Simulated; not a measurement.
**Li$_{7}$Nb$_{8}$SbO$_{24}$: one change and its effect**

System: Li$_{7}$Nb$_{8}$SbO$_{24}$ (defect cell, 40 atoms in the cell).
Method of the first run: DFT PBE, scalar-relativistic, plane waves, PAW, spin-polarised.

The structure derives from an entry of the Crystallography Open Database. Text and figures count atoms from 1; the logs count them from 0 in places.

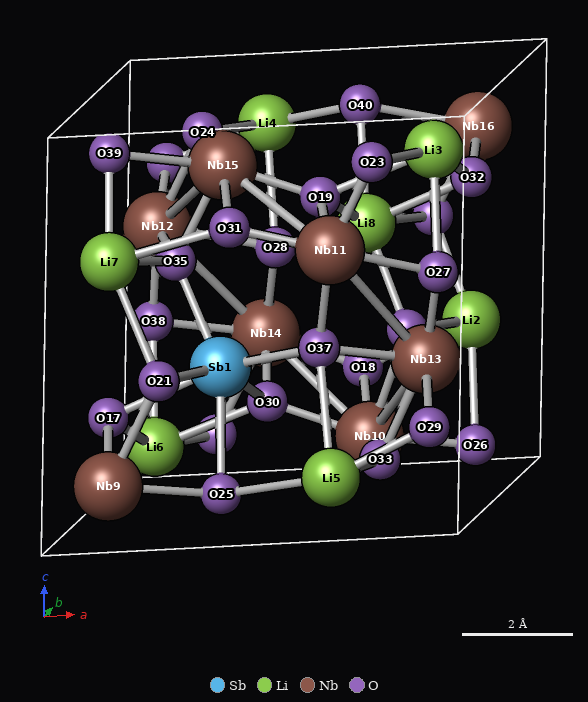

The input geometry (ball-and-stick view of the cell of the calculation, seen slightly off an axis; atoms are numbered from 1 in the order of the input). An atom can appear more than once, as a periodic image.

## Input, the first run
```yaml
crystal:
  lattice:
    - [-5.212, -3.00915, 4.785333]
    - [5.212, -3.00915, 4.785333]
    - [0.0, 6.018299, 4.785333]
  atoms:
    - { symbol: Sb, position: [0.3541869011, 0.3529352401, 0.3678583596], spin: 0.2 }
    - { symbol: Li, position: [0.8569646777, 0.8571383855, 0.3618708204] }
    - { symbol: Li, position: [0.8566225006, 0.3598244542, 0.8605466167] }
    - { symbol: Li, position: [0.3564661923, 0.868287088, 0.8559920255] }
    - { symbol: Li, position: [0.6692718165, 0.1231709031, 0.1295355856] }
    - { symbol: Li, position: [0.1383297238, 0.6669920436, 0.1303675059] }
    - { symbol: Li, position: [0.123446207, 0.1456193529, 0.6700142846] }
    - { symbol: Li, position: [0.6452665046, 0.6330467119, 0.6460256745] }
    - { symbol: Nb, position: [0.1313499896, 0.1369176693, 0.1342238394] }
    - { symbol: Nb, position: [0.6564144075, 0.6563704512, 0.1311854505] }
    - { symbol: Nb, position: [0.6557032397, 0.135287223, 0.6723389277] }
    - { symbol: Nb, position: [0.1349022936, 0.6743076172, 0.6568036725] }
    - { symbol: Nb, position: [0.8467745931, 0.3563203838, 0.3608736996] }
    - { symbol: Nb, position: [0.3641530952, 0.8533485475, 0.3561355372] }
    - { symbol: Nb, position: [0.3504241667, 0.3613070611, 0.8494118888] }
    - { symbol: Nb, position: [0.8708392831, 0.8291246452, 0.8296158439] }
    - { symbol: O, position: [0.0804480462, 0.3861404623, 0.254724767] }
    - { symbol: O, position: [0.5913886722, 0.8953330448, 0.2558575165] }
    - { symbol: O, position: [0.5801284458, 0.3934056393, 0.7563203746] }
    - { symbol: O, position: [0.1095686266, 0.9068310753, 0.7669392873] }
    - { symbol: O, position: [0.2572986933, 0.0918601025, 0.3875425074] }
    - { symbol: O, position: [0.7561942871, 0.5845361655, 0.394077137] }
    - { symbol: O, position: [0.7618208624, 0.0871440844, 0.8866823538] }
    - { symbol: O, position: [0.2558853829, 0.5883695772, 0.8924031441] }
    - { symbol: O, position: [0.3806251648, 0.2525809451, 0.081463274] }
    - { symbol: O, position: [0.891980392, 0.7523172296, 0.0795069053] }
    - { symbol: O, position: [0.8914484198, 0.2567553332, 0.585202596] }
    - { symbol: O, position: [0.4033921772, 0.7541459908, 0.5775652023] }
    - { symbol: O, position: [0.9070487611, 0.1064757186, 0.2412706793] }
    - { symbol: O, position: [0.4147867888, 0.6282010976, 0.2312179755], spin: 0.2 }
    - { symbol: O, position: [0.4179599069, 0.1107572134, 0.7428549675] }
    - { symbol: O, position: [0.905270843, 0.5855557523, 0.750569075] }
    - { symbol: O, position: [0.729665449, 0.4154809956, 0.116132528] }
    - { symbol: O, position: [0.2384935365, 0.9137403755, 0.1091034392] }
    - { symbol: O, position: [0.2323881882, 0.4044527657, 0.6190864857], spin: 0.2 }
    - { symbol: O, position: [0.7512290164, 0.9092333531, 0.6070602684] }
    - { symbol: O, position: [0.6141243097, 0.2344083845, 0.4230309351], spin: 0.2 }
    - { symbol: O, position: [0.1131623943, 0.747838165, 0.4173401602] }
    - { symbol: O, position: [0.1001582981, 0.2440780399, 0.9124323945] }
    - { symbol: O, position: [0.6033296316, 0.7447981181, 0.9104355268] }
magnetization:
  spin_polarized: true
basis:
  ecutwfc: 420
  fft_grid_basis: typed
kpoints:
  mp_grid: { grid: [3, 3, 3] }
hamiltonian:
  xc: pbe
  pseudopotentials: { kind: paw }
scf:
  occupations: { method: gaussian, width: 0.05 }
output:
  forces: true
  stress: false
  eigenvalues: true
  bader: true
  write_density: true
  volumetric_format: npy
  populations: true
```

Command:
```bash
dft run input.yaml --threads 4 --pin off --max-ram 10240MiB --backend cpu --events-out ev --progress --plain --runs-dir out
```

Hardware: 4 threads of Intel Xeon (Granite Rapids), 32 GiB of memory available, shared host.

## Output, shortened to warnings, some set-up lines, iterations and results (the first run)
```
WARN: the starting moments were not kept: the SCF closed with an absolute magnetisation of 1.1e-6 μB, where they sum to 0.8 μB in size (4 sites). That is at most 0.1 of that sum. Measured as dr2_m measures the in/out step, that magnetisation stands 9.6e-14 eV from none, at or under the dr2_threshold of 1.0e-7 eV: it is no larger than a step whose dr2_m would equal this threshold. The system may …
Basis set: ecut = 420 eV, 8769 PW (Γ), exchange–correlation on 108×108×108 points (8 copies of the dense FFT grid, shifted against one another)
Symmetry: 1 space group operations
k-points: 14 of 27 (time reversal used)
Initial density: superposition of atomic densities (chi_scale 0.1, normalization cell, long waves kept (reshape's long-wave potential 0.08 eV rms))
[...]
SCF iter   1: F=—  HF=-57992.315182 eV  |F-HF|=—  |Δ(HF+E_count)|=         —  Δρ=4.08e-2 (↑4.08e-2 ↓3.98e-2)  dr2=3.51e1  dr2_m=9.01e-2  M=0.000 μB ∫|m|=0.103 μB  β_m=0.30  …
SCF iter   2: F=—  HF=-57988.233173 eV  |F-HF|=—  |Δ(HF+E_count)|=    4.08e0  Δρ=2.29e-2 (↑2.27e-2 ↓2.29e-2)  dr2=9.09e0  dr2_m=4.81e-2  M=0.000 μB ∫|m|=0.076 μB  β_m=0.42  …
SCF iter   3: F=—  HF=-57990.048219 eV  |F-HF|=—  |Δ(HF+E_count)|=    1.82e0  Δρ=1.25e-2 (↑1.17e-2 ↓1.25e-2)  dr2=1.97e0  dr2_m=1.10e-2  M=0.000 μB ∫|m|=0.039 μB  β_m=0.63  …
SCF iter   4: F=—  HF=-57991.521496 eV  |F-HF|=—  |Δ(HF+E_count)|=    1.47e0  Δρ=3.56e-3 (↑3.56e-3 ↓3.48e-3)  dr2=1.52e-1  dr2_m=2.51e-5  M=0.000 μB ∫|m|=0.007 μB  β_m=0.67  …
SCF iter   5: F=—  HF=-57991.526483 eV  |F-HF|=—  |Δ(HF+E_count)|=   4.99e-3  Δρ=1.42e-3 (↑1.42e-3 ↓1.39e-3)  dr2=3.98e-2  dr2_m=6.02e-6  M=0.000 μB ∫|m|=0.002 μB  β_m=0.76  …
[... 5 lines ...]
SCF iter  11: F=—  HF=-57991.541103 eV  |F-HF|=—  |Δ(HF+E_count)|=   9.28e-6  Δρ=1.60e-5 (↑1.60e-5 ↓1.60e-5)  dr2=4.78e-6  dr2_m=3.77e-10  M=0.000 μB ∫|m|=0.000 μB  β_m=0.74  …
SCF iter  12: F=—  HF=-57991.541104 eV  |F-HF|=—  |Δ(HF+E_count)|=   1.21e-6  Δρ=5.40e-6 (↑5.40e-6 ↓5.32e-6)  dr2=6.08e-7  dr2_m=9.95e-11  M=0.000 μB ∫|m|=0.000 μB  β_m=0.79  …
SCF iter  13: F=—  HF=-57991.541104 eV  |F-HF|=—  |Δ(HF+E_count)|=   4.48e-7  Δρ=2.72e-6 (↑2.70e-6 ↓2.72e-6)  dr2=1.71e-7  dr2_m=1.34e-11  M=0.000 μB ∫|m|=0.000 μB  β_m=0.76  …
SCF iter  14: F=-57991.541104 eV  HF=-57991.541104 eV  |F-HF|=2.27e-8  |Δ(HF+E_count)|=   6.02e-8  Δρ=1.55e-6 (↑1.54e-6 ↓1.55e-6)  dr2=4.76e-8  dr2_m=4.72e-13  M=0.000 μB …
SCF 1 converged in 14 iterations: F = -57991.541104 eV  dr2 = 4.76e-8
WARN: the starting moments were not kept: the SCF closed with an absolute magnetisation of 1.1e-6 μB, where they sum to 0.8 μB in size (4 sites). That is at most 0.1 of that sum. Measured as dr2_m measures the in/out step, that magnetisation stands 9.6e-14 eV from none, at or under the …
SCF converged after 14 iterations
Magnetization: 0.0000 μB (142.0000 up, 142.0000 down)
Absolute magnetization: 0.0000 μB (∫|ρ↑−ρ↓|, with the PAW one-centre terms)
Spin contamination: 0.0000 ħ² per cell (⟨S²⟩ above its minimum at these occupations)
[...]
```

For the second run the input was changed thus:
```diff
+total_charge: 1
```

Predict how the results change.

The total energies belong to different systems, so their difference says nothing on which is more stable or more accurate. The gap on the mesh goes from 0.74 to 0.63 eV. The net moment of the cell goes from 0.00 to 1.00 μB. The largest force goes from 0.035 to 3.093 eV/Å. A charged cell is computed with a uniform neutralising background, so its energy and pressure depend on the cell and aren't those of a real crystal. The SCF takes 17 iterations against 14.

## Output, shortened to warnings, some set-up lines, iterations and results (the second run)
```
Basis set: ecut = 420 eV, 8769 PW (Γ), exchange–correlation on 108×108×108 points (8 copies of the dense FFT grid, shifted against one another)
Symmetry: 1 space group operations
k-points: 14 of 27 (time reversal used)
Initial density: superposition of atomic densities (chi_scale 0.1, normalization cell, long waves kept (reshape's long-wave potential 0.08 eV rms))
[...]
SCF iter   1: F=—  HF=-58002.643233 eV  |F-HF|=—  |Δ(HF+E_count)|=         —  Δρ=4.28e-2 (↑4.28e-2 ↓4.27e-2)  dr2=3.98e1  dr2_m=4.33e-2  M=0.753 μB ∫|m|=0.781 μB  β_m=0.30  …
SCF iter   2: F=—  HF=-57998.881417 eV  |F-HF|=—  |Δ(HF+E_count)|=    3.76e0  Δρ=2.56e-2 (↑2.53e-2 ↓2.56e-2)  dr2=1.51e1  dr2_m=2.80e-2  M=0.882 μB ∫|m|=0.911 μB  β_m=0.46  …
SCF iter   3: F=—  HF=-58000.114338 eV  |F-HF|=—  |Δ(HF+E_count)|=    1.23e0  Δρ=1.49e-2 (↑1.13e-2 ↓1.49e-2)  dr2=2.46e0  dr2_m=8.03e-2  M=0.381 μB ∫|m|=0.461 μB  β_m=0.61  …
SCF iter   4: F=—  HF=-58001.283170 eV  |F-HF|=—  |Δ(HF+E_count)|=    1.17e0  Δρ=7.86e-3 (↑6.59e-3 ↓7.86e-3)  dr2=7.50e-1  dr2_m=7.79e-2  M=0.960 μB ∫|m|=1.000 μB  β_m=0.81  …
SCF iter   5: F=—  HF=-58001.429875 eV  |F-HF|=—  |Δ(HF+E_count)|=   1.47e-1  Δρ=2.82e-3 (↑2.56e-3 ↓2.82e-3)  dr2=1.56e-1  dr2_m=1.89e-3  M=1.000 μB ∫|m|=1.098 μB  β_m=0.82  …
[... 8 lines ...]
SCF iter  14: F=—  HF=-58001.447797 eV  |F-HF|=—  |Δ(HF+E_count)|=   2.04e-6  Δρ=9.76e-6 (↑9.76e-6 ↓9.65e-6)  dr2=2.80e-6  dr2_m=1.21e-8  M=1.000 μB ∫|m|=1.105 μB  β_m=0.95  …
SCF iter  15: F=—  HF=-58001.447797 eV  |F-HF|=—  |Δ(HF+E_count)|=   5.29e-7  Δρ=7.39e-6 (↑7.34e-6 ↓7.39e-6)  dr2=1.01e-6  dr2_m=1.61e-9  M=1.000 μB ∫|m|=1.105 μB  β_m=0.85  …
SCF iter  16: F=—  HF=-58001.447797 eV  |F-HF|=—  |Δ(HF+E_count)|=   9.75e-8  Δρ=3.35e-6 (↑3.28e-6 ↓3.35e-6)  dr2=2.26e-7  dr2_m=5.13e-10  M=1.000 μB ∫|m|=1.105 μB  β_m=0.80  …
SCF iter  17: F=-58001.447797 eV  HF=-58001.447797 eV  |F-HF|=3.62e-8  |Δ(HF+E_count)|=   8.38e-9  Δρ=1.73e-6 (↑1.73e-6 ↓1.56e-6)  dr2=6.91e-8  dr2_m=2.55e-10  M=1.000 μB …
SCF 1 converged in 17 iterations: F = -58001.447797 eV  dr2 = 6.91e-8
SCF converged after 17 iterations
Magnetization: 1.0000 μB (142.0000 up, 141.0000 down)
Absolute magnetization: 1.1115 μB (∫|ρ↑−ρ↓|, with the PAW one-centre terms)
Spin contamination: 0.0027 ħ² per cell (⟨S²⟩ above its minimum at these occupations)
Per-site moments (μB) at R_I (Å): [(0.0005912118988339062, 0.8785428285041507), (-8.038712908682573e-5, 0.8450494177729395), (0.0018071589406760643, 0.7916897207221459), (0.00027396820798850335, 0.8500968063651173), (6.234541396313944e-5, 0.8152910984867271), (0.00013778872002426551, …
Free energy (F): -58001.447797 eV
Harris-Foulkes:  -58001.447797 eV  (|F-HF|=3.62e-8)
Internal energy: -58001.447797 eV  (E = F + TS)
E sigma→0 (E₀):  -58001.447797 eV
Fermi energy:    9.307314 eV
--- Per-component energies (eV) ---
  E_band       = -2216.423068
  E_kinetic    = 7716.797583
  E_local      = -19608.009052  (includes V_loc(G=0)·N_el)
  E_nonlocal   = 2197.896915
  E_hartree    = 6956.992331
  E_xc         = -3391.704870
  E_vxc        = -4158.675962  (∫ρ·V_xc dr)
  E_paw        = -33086.041769  (= ΣΔE_a)
  E_vpaw       = -2278.467251  (= ΣTr[D̂ρ^β])
  E_aug_tail   = 0.058806  (compensation charges beyond the density's cutoff)
[...]
```

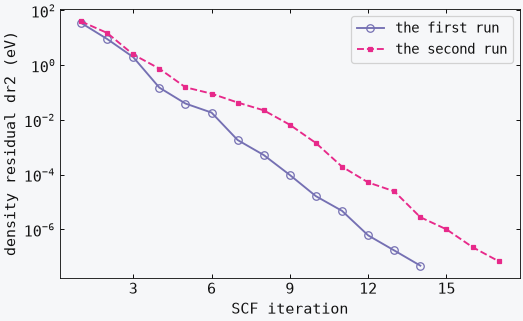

Convergence of the two runs: density residual dr2 against the SCF iteration. The first run takes 14 iterations in all, and the second run takes 17.

## The two runs side by side

```csv
quantity,the first run,the second run
outcome,converged,converged
free energy per atom (eV),−1449.7885,−1450.0362
gap on the mesh (eV),0.74,0.63
net moment of the cell (μB),0.00,1.00
absolute moment of the cell (μB),0.00,1.11
largest force (eV/Å),0.035,3.093
SCF iterations,14,17
irreducible k-points,14,14
plane waves at Γ,8769,8769
wall time (shared host),3 min,3.4 min
```

For the first run: Warnings: starting moments were lost or changed. For the second run: The cell is charged and computed with a neutralising background, so its energy and pressure depend on the cell and aren't those of a real crystal.
